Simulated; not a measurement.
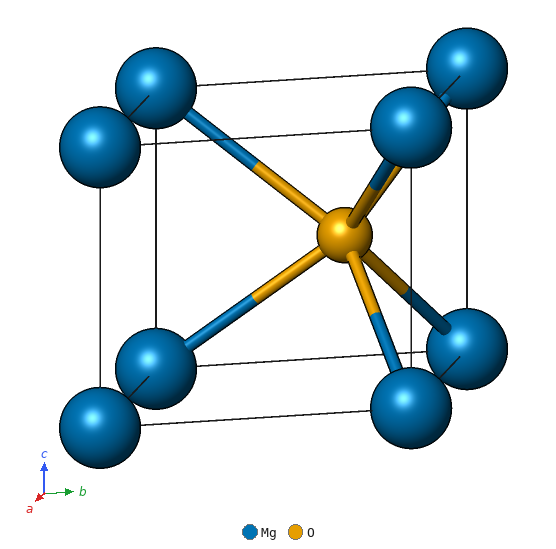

The structure above is drawn in ball-and-stick style and viewed slightly off an axis. The wireframe shows the simulation cell.

Input deck:
```yaml
crystal:
  lattice:
    - [2.9380209034, 0.0, 0.0]
    - [-1.4690104517, 2.6970647835, 0.0]
    - [0.0, 0.0, 2.67968]
  atoms:
    - { symbol: Mg, position: [0.0, 0.0, 0.0] }
    - { symbol: O, position: [0.3333333333, 0.6666666667, 0.5] }
basis:
  ecutwfc: 420
kpoints:
  mp_grid: { grid: [9, 9, 8] }
hamiltonian:
  xc: lda
scf:
  occupations: { method: gaussian, width: 0.05 }
output:
  forces: true
  stress: true
  eigenvalues: true
```

All computed values are from the program, DFT LDA, scalar-relativistic, plane waves, PAW. Settings: cutoff 420 eV, k-point mesh 9×9×8, Gaussian smearing of 0.05 eV, no spin polarisation.

> How large a gap does the method give, if there is one?

A semiconductor at this level, with a gap of 2.33 eV on the k-mesh (the true edges may lie between mesh points, so the gap can be somewhat smaller).

> What is the pressure at this volume?

The computed pressure is -14.6 GPa (stretched: it would shrink). The stress isn't hydrostatic: its largest component is 24.5 GPa in size.

Provenance: a structure listed in the Materials Project. The cell was then strained or its atoms displaced on purpose. The program was used for an electronic-structure calculation on it.

At this level of theory the cell isn't at rest (stretched, at -15 GPa), so its distances can differ from those at equilibrium, the more so the softer the solid.

Cost: the LDA single point behind this (2 atoms in its input) took 3.1 s on one thread (processor not recorded). The program was a development build.
